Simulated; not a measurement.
# Al15As16: a changed input and its effect

System: Al15As16 (defect cell, 31 atoms in the cell, total charge −2).
Method of run 1: DFT PBE, scalar-relativistic, plane waves, PAW, spin-polarised.

The structure derives from a Materials Project entry. Text and figures count atoms from 1; the logs count them from 0 in places.

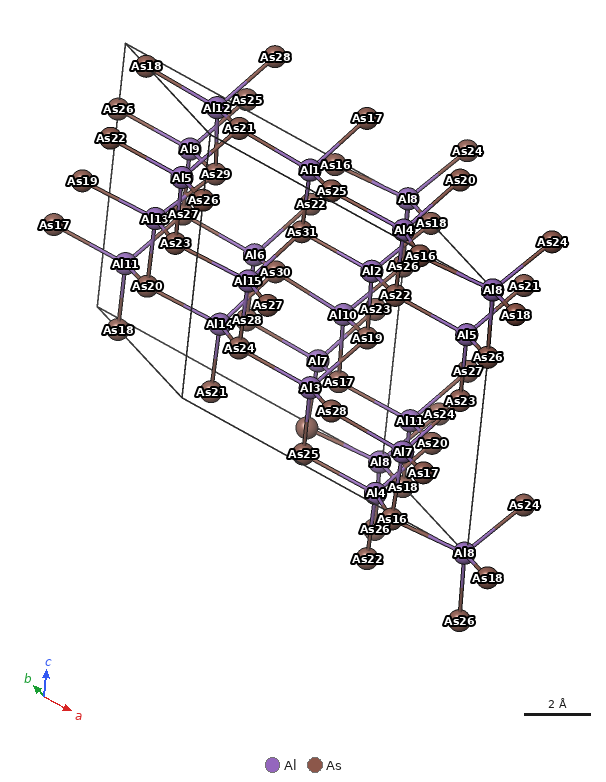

Fig. 1: The starting structure (ball-and-stick view of the cell of the calculation, seen slightly off an axis; bonded neighbours outside the cell are drawn too; atoms are numbered from 1 in the order of the input). An atom can appear more than once, as a periodic image. Near neighbours in the periodic cell (some may lie outside the picture): Al has 4 As at 2.46 to 2.51 Å; As has 3 Al at 2.46 Å; As has 4 Al at 2.49 to 2.51 Å.

The input, run 1:
```yaml
crystal:
  lattice:
    - [5.727912321, 5.727912321, 5.727912321]
    - [-5.727912321, 5.727912321, -5.727912321]
    - [-5.727912321, -5.727912321, 5.727912321]
  atoms:
    - { symbol: Al, position: [0.5, 0.498537894, -0.0092315549] }
    - { symbol: Al, position: [0.7407684451, 0.498537894, 0.75] }
    - { symbol: Al, position: [0.5, 0.25, 0.25] }
    - { symbol: Al, position: [0.751462106, 0.2422305511, 0.001462106] }
    - { symbol: Al, position: [0.0, 0.25, 0.75] }
    - { symbol: Al, position: [0.5, -0.0092315549, 0.498537894] }
    - { symbol: Al, position: [0.751462106, 0.001462106, 0.2422305511] }
    - { symbol: Al, position: [-0.0077694489, 0.001462106, 0.001462106] }
    - { symbol: Al, position: [0.248537894, -0.0092315549, 0.75] }
    - { symbol: Al, position: [0.7407684451, 0.75, 0.498537894] }
    - { symbol: Al, position: [0.0, 0.75, 0.25] }
    - { symbol: Al, position: [0.248537894, 0.75, -0.0092315549] }
    - { symbol: Al, position: [0.0077694489, 0.5092315549, 0.5092315549] }
    - { symbol: Al, position: [0.2592315549, 0.5092315549, 0.2577694489] }
    - { symbol: Al, position: [0.2592315549, 0.2577694489, 0.5092315549] }
    - { symbol: As, position: [0.732773436, -0.017226564, -0.017226564], spin: 0.75 }
    - { symbol: As, position: [0.7487803793, 0.75, 0.2484691046] }
    - { symbol: As, position: [-0.0015308954, 0.75, -0.0012196207] }
    - { symbol: As, position: [0.7496887253, 0.5012196207, 0.5012196207] }
    - { symbol: As, position: [0.0015308954, 0.5003112747, 0.2515308954] }
    - { symbol: As, position: [0.2512196207, 0.5012196207, -0.0003112747] }
    - { symbol: As, position: [0.7487803793, 0.2484691046, 0.75] }
    - { symbol: As, position: [0.0015308954, 0.2515308954, 0.5003112747] }
    - { symbol: As, position: [0.2503112747, 0.2515308954, 0.2515308954] }
    - { symbol: As, position: [0.5, 0.2484691046, -0.0012196207] }
    - { symbol: As, position: [-0.0015308954, -0.0012196207, 0.75] }
    - { symbol: As, position: [0.2512196207, -0.0003112747, 0.5012196207] }
    - { symbol: As, position: [0.5, -0.0012196207, 0.2484691046] }
    - { symbol: As, position: [0.267226564, 0.75, 0.75], spin: 0.75 }
    - { symbol: As, position: [0.5, 0.75, 0.517226564], spin: 0.75 }
    - { symbol: As, position: [0.5, 0.517226564, 0.75], spin: 0.75 }
  host:
    lattice:
      - [0.0, 2.8639561605, 2.8639561605]
      - [2.8639561605, 0.0, 2.8639561605]
      - [2.8639561605, 2.8639561605, 0.0]
    atoms:
      - { symbol: Al, position: [0.0, 0.0, 0.0] }
      - { symbol: As, position: [0.75, 0.75, 0.75] }
total_charge: -2
basis:
  ecutwfc: 420
  xc_grid: 2
kpoints:
  mp_grid: { grid: [2, 2, 2], shift: [0.5, 0.5, 0.5] }
hamiltonian:
  xc: pbe
scf:
  occupations: { method: gaussian, width: 0.01 }
output:
  forces: true
  stress: false
  eigenvalues: true
  populations: true
  charged_corrections:
    defect_position: [0.5, 0.75, 0.75]
    epsilon: [[11.5641, 0.0, 0.0], [0.0, 11.5641, 0.0], [0.0, 0.0, 11.5641]]
  write_density: true
  write_potential: true
  elf: true
  volumetric_format: npy
magnetization:
  spin_polarized: true
relax:
  adjacent_minimum: "off"
  f_tol: 0.025
  max_steps: 45
```

Command:
```bash
dft run input.yaml --threads 4 --pin off --max-ram 10240MiB --backend cpu --events-out ev --progress --plain --runs-dir out
```

Hardware: 4 threads of AMD EPYC (Zen 5), 32 GiB of memory available, shared host.

Output, shortened to warnings, some set-up lines, iterations and results (run 1):
```
Basis set: ecut = 420 eV, 14771 PW (Γ), exchange–correlation on 144×144×144 points (8 copies of the dense FFT grid, shifted against one another)
Symmetry: 24 space group operations
k-points: 2 of 8 (time reversal used)
Initial density: superposition of atomic densities (chi_scale 0.1, normalization cell)
[...]
SCF iter   1: F=—  HF=-85761.537143 eV  |F-HF|=—  |Δ(HF+E_count)|=         —  Δρ=2.90e-2 (↑2.90e-2 ↓2.40e-2)  dr2=8.51e0  dr2_m=2.74e0  M=1.000 μB ∫|m|=1.033 μB  β_m=0.30  …
SCF iter   2: F=—  HF=-85761.098931 eV  |F-HF|=—  |Δ(HF+E_count)|=   4.38e-1  Δρ=2.10e-2 (↑2.10e-2 ↓1.75e-2)  dr2=4.87e0  dr2_m=1.36e0  M=1.000 μB ∫|m|=1.033 μB  β_m=0.30  …
SCF iter   3: F=—  HF=-85760.321470 eV  |F-HF|=—  |Δ(HF+E_count)|=   7.77e-1  Δρ=1.03e-2 (↑9.72e-3 ↓1.03e-2)  dr2=1.07e-1  dr2_m=6.64e-1  M=1.000 μB ∫|m|=1.032 μB  β_m=0.30  …
SCF iter   4: F=—  HF=-85760.384290 eV  |F-HF|=—  |Δ(HF+E_count)|=   6.28e-2  Δρ=7.26e-3 (↑6.83e-3 ↓7.26e-3)  dr2=4.71e-2  dr2_m=3.29e-1  M=1.000 μB ∫|m|=1.033 μB  β_m=0.30  …
SCF iter   5: F=—  HF=-85760.437485 eV  |F-HF|=—  |Δ(HF+E_count)|=   5.32e-2  Δρ=4.95e-3 (↑4.80e-3 ↓4.95e-3)  dr2=7.46e-3  dr2_m=1.63e-1  M=1.000 μB ∫|m|=1.033 μB  β_m=0.30  …
[... 9 lines ...]
SCF iter   1: F=—  HF=-85760.468139 eV  |F-HF|=—  |Δ(HF+E_count)|=         —  Δρ=1.65e-6 (↑1.55e-6 ↓1.65e-6)  dr2=1.33e-7  dr2_m=2.14e-9  M=1.000 μB ∫|m|=1.038 μB  β_m=0.30  …
SCF iter   2: F=-85760.468139 eV  HF=-85760.468139 eV  |F-HF|=1.28e-7  |Δ(HF+E_count)|=   6.24e-8  Δρ=1.35e-6 (↑1.29e-6 ↓1.35e-6)  dr2=9.19e-8  dr2_m=1.18e-9  M=1.000 μB …
SCF iter   3: F=-85760.468139 eV  HF=-85760.468139 eV  |F-HF|=4.77e-9  |Δ(HF+E_count)|=   1.45e-7  Δρ=3.51e-7 (↑3.43e-7 ↓3.51e-7)  dr2=7.63e-9  dr2_m=2.18e-11  M=1.000 μB …
SCF 2 converged in 3 iterations: F = -85760.468139 eV  dr2 = 7.63e-9
relax step   2: F+E_penalty+E_count = -85760.46813902 eV  Δ(F+E_penalty+E_count) = -3.789e-8 eV  max|allowed force component| = 1.909e-2 eV/Å  Δτ_max = 0.0000 Å  (3 SCF …
SCF converged after 3 iterations
Magnetization: 1.0000 μB (144.0000 up, 143.0000 down)
Absolute magnetization: 1.0294 μB (∫|ρ↑−ρ↓|, with the PAW one-centre terms)
Spin contamination: 0.0014 ħ² per cell (⟨S²⟩ above its minimum at these occupations)
Per-site moments (μB) at R_I (Å): [(0.0035258725018164337, 1.0133899742023051), (0.0035258725018165195, 1.013389974202306), (0.0036038086128178815, 1.0260266030699936), (0.003525872501816365, 1.0133899742023067), (0.003603808612817852, 1.0260266030699936), (0.00352587250181657, 1.013389974202305), …
Free energy (F): -85760.468139 eV
Harris-Foulkes:  -85760.468139 eV  (|F-HF|=4.77e-9)
Internal energy: -85760.465489 eV  (E = F + TS)
E sigma→0 (E₀):  -85760.466814 eV
Entropy (-TS):   -0.002650 eV (-0.085 meV/atom)
Fermi energy:    5.897030 eV
--- Per-component energies (eV) ---
  E_band       = -4425.014961
  E_kinetic    = 2001.658440
  E_local      = -34305.983709  (includes V_loc(G=0)·N_el)
  E_nonlocal   = -10571.643678
  E_hartree    = 18256.454648
  E_xc         = -1872.143611
  E_vxc        = -1713.637586  (∫ρ·V_xc dr)
  E_paw        = -36377.439036  (= ΣΔE_a)
  E_vpaw       = 3651.685368  (= ΣTr[D̂ρ^β])
  E_aug_tail   = 0.000105  (compensation charges beyond the density's cutoff)
  E_ewald      = -22891.368648
  E_smearing   = -0.002650  (= −TS)
  E_closure    = -0.000000  (closes the sum)
  E_deformation_potential = -24.317819  (in the stress; not in F)
  Σ components = -85760.468139   (vs F -85760.468139, Δ=0.00e0)
--- Forces (eV/Å), atoms counted from 1 ---
  atom   1  Al     0.01557886    -0.01829600     0.01829600
[...]
```

For run 2 the input was changed thus:
```diff
-    - { symbol: As, position: [0.732773436, -0.017226564, -0.017226564], spin: 0.75 }
+    - { symbol: As, position: [0.732773436, -0.017226564, -0.017226564], spin: 0.5 }
-    - { symbol: As, position: [0.267226564, 0.75, 0.75], spin: 0.75 }
-    - { symbol: As, position: [0.5, 0.75, 0.517226564], spin: 0.75 }
-    - { symbol: As, position: [0.5, 0.517226564, 0.75], spin: 0.75 }
+    - { symbol: As, position: [0.267226564, 0.75, 0.75], spin: 0.5 }
+    - { symbol: As, position: [0.5, 0.75, 0.517226564], spin: 0.5 }
+    - { symbol: As, position: [0.5, 0.517226564, 0.75], spin: 0.5 }
-total_charge: -2
+total_charge: -3
```

How does run 2 compare with run 1?

The total energies belong to different systems, so their difference says nothing on which is more stable or more accurate. A gap of 1.59 eV opens on the mesh, where run 1 has none. The net moment of the cell goes from 1.00 to 0.00 μB. A charged cell is computed with a uniform neutralising background, so its energy and pressure depend on the cell and aren't those of a real crystal. The SCF takes 21 iterations over all geometry steps against 15. On the same kind of shared host run 2 took about 1.4 times as long.

Output, shortened to warnings, some set-up lines, iterations and results (run 2):
```
WARN: the starting moments were not kept: the SCF closed with an absolute magnetisation of 2.7e-4 μB, where they sum to 2 μB in size (4 sites). That is at most 0.1 of that sum. Measured as dr2_m measures the in/out step, that magnetisation stands 8.8e-10 eV from none, at or under the dr2_threshold of 1.6e-5 eV: it is no larger than a step whose dr2_m would equal this threshold. The system may …
Basis set: ecut = 420 eV, 14771 PW (Γ), exchange–correlation on 144×144×144 points (8 copies of the dense FFT grid, shifted against one another)
Symmetry: 24 space group operations
k-points: 2 of 8 (time reversal used)
Initial density: superposition of atomic densities (chi_scale 0.1, normalization cell)
[...]
SCF iter   1: F=—  HF=-85756.040463 eV  |F-HF|=—  |Δ(HF+E_count)|=         —  Δρ=2.58e-2 (↑2.58e-2 ↓2.05e-2)  dr2=8.87e0  dr2_m=1.24e0  M=0.000 μB ∫|m|=0.220 μB  β_m=0.30  …
SCF iter   2: F=—  HF=-85755.363792 eV  |F-HF|=—  |Δ(HF+E_count)|=   6.77e-1  Δρ=1.88e-2 (↑1.88e-2 ↓1.52e-2)  dr2=5.05e0  dr2_m=6.12e-1  M=0.000 μB ∫|m|=0.168 μB  β_m=0.30  …
SCF iter   3: F=—  HF=-85754.399818 eV  |F-HF|=—  |Δ(HF+E_count)|=   9.64e-1  Δρ=7.16e-3 (↑6.59e-3 ↓7.16e-3)  dr2=1.55e-1  dr2_m=2.99e-1  M=0.000 μB ∫|m|=0.132 μB  β_m=0.30  …
SCF iter   4: F=—  HF=-85754.425473 eV  |F-HF|=—  |Δ(HF+E_count)|=   2.57e-2  Δρ=5.00e-3 (↑4.55e-3 ↓5.00e-3)  dr2=3.64e-2  dr2_m=1.48e-1  M=0.000 μB ∫|m|=0.101 μB  β_m=0.30  …
SCF iter   5: F=—  HF=-85754.455874 eV  |F-HF|=—  |Δ(HF+E_count)|=   3.04e-2  Δρ=3.46e-3 (↑3.18e-3 ↓3.46e-3)  dr2=1.05e-2  dr2_m=7.32e-2  M=0.000 μB ∫|m|=0.078 μB  β_m=0.30  …
[... 17 lines ...]
relax step   2: F+E_penalty+E_count = -85754.51749013 eV  Δ(F+E_penalty+E_count) = -3.990e-2 eV  max|allowed force component| = 1.880e-2 eV/Å  Δτ_max = 0.0343 Å  (7 SCF …
SCF iter   1: F=—  HF=-85754.517490 eV  |F-HF|=—  |Δ(HF+E_count)|=         —  Δρ=1.47e-6 (↑1.47e-6 ↓1.45e-6)  dr2=9.53e-8  dr2_m=1.09e-10  M=0.000 μB ∫|m|=0.000 μB  β_m=0.30  …
SCF iter   2: F=-85754.517490 eV  HF=-85754.517490 eV  |F-HF|=1.45e-8  |Δ(HF+E_count)|=   6.06e-8  Δρ=1.03e-6 (↑1.03e-6 ↓1.01e-6)  dr2=4.69e-8  dr2_m=6.24e-11  M=0.000 μB …
SCF 3 converged in 2 iterations: F = -85754.517490 eV  dr2 = 4.69e-8
relax step   3: F+E_penalty+E_count = -85754.51749023 eV  Δ(F+E_penalty+E_count) = -1.071e-7 eV  max|allowed force component| = 1.880e-2 eV/Å  Δτ_max = 0.0000 Å  (2 SCF …
SCF converged after 2 iterations
Magnetization: 0.0000 μB (144.0000 up, 144.0000 down)
Absolute magnetization: 0.0000 μB (∫|ρ↑−ρ↓|, with the PAW one-centre terms)
Spin contamination: 0.0000 ħ² per cell (⟨S²⟩ above its minimum at these occupations)
Per-site moments (μB) at R_I (Å): [(-4.6349129293400505e-8, 1.0085094872933529), (-4.6349129344423884e-8, 1.0085094872933533), (2.6298494306424754e-8, 1.0256364040125763), (-4.6349129334587165e-8, 1.008509487293354), (2.6298494382806237e-8, 1.0256364040125756), (-4.6349129383021534e-8, …
Free energy (F): -85754.517490 eV
Harris-Foulkes:  -85754.517490 eV  (|F-HF|=1.45e-8)
Internal energy: -85754.517490 eV  (E = F + TS)
E sigma→0 (E₀):  -85754.517490 eV
Fermi energy:    6.744849 eV
--- Per-component energies (eV) ---
  E_band       = -4409.815783
  E_kinetic    = 2012.544718
  E_local      = -34316.618794  (includes V_loc(G=0)·N_el)
  E_nonlocal   = -10571.351566
  E_hartree    = 18269.091798
  E_xc         = -1881.722061
  E_vxc        = -1726.067242  (∫ρ·V_xc dr)
  E_paw        = -36376.669005  (= ΣΔE_a)
  E_vpaw       = 3653.510261  (= ΣTr[D̂ρ^β])
  E_aug_tail   = 0.000104  (compensation charges beyond the density's cutoff)
  E_ewald      = -22889.792683
  E_smearing   = -0.000000  (= −TS)
  E_closure    = -0.000000  (closes the sum)
  E_deformation_potential = -36.476728  (in the stress; not in F)
  Σ components = -85754.517490   (vs F -85754.517490, Δ=0.00e0)
--- Forces (eV/Å), atoms counted from 1 ---
  atom   1  Al     0.01353572    -0.01800359     0.01800359
[...]
```

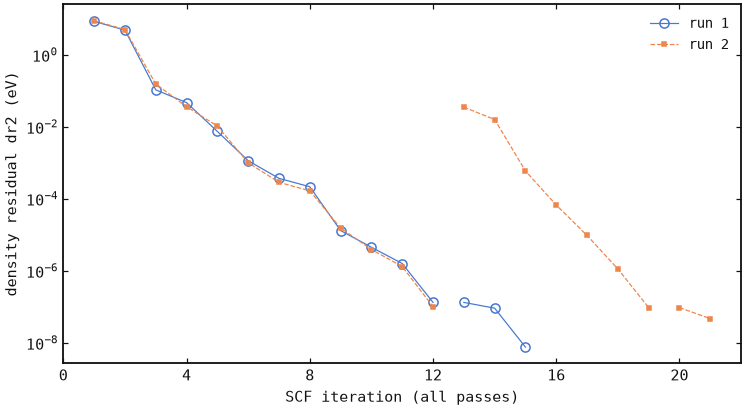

Fig. 2: Convergence of the two runs: density residual dr2 against the SCF iteration. A break in a curve parts two SCF passes. Run 1 takes 15 iterations in all, and run 2 takes 21.

The two runs side by side:

```csv
quantity,run 1,run 2
outcome,converged,converged
free energy per atom (eV),−2766.4667,−2766.2748
gap on the mesh (eV),0.00,1.59
net moment of the cell (μB),1.00,0.00
absolute moment of the cell (μB),1.03,0.00
largest force (eV/Å),0.032,0.033
SCF iterations,15,21
irreducible k-points,2,2
wall time (shared host),17 s,25 s
```

For both runs: The cell is charged and computed with a neutralising background, so its energy and pressure depend on the cell and aren't those of a real crystal. For run 2: Warnings: starting moments were lost or changed.
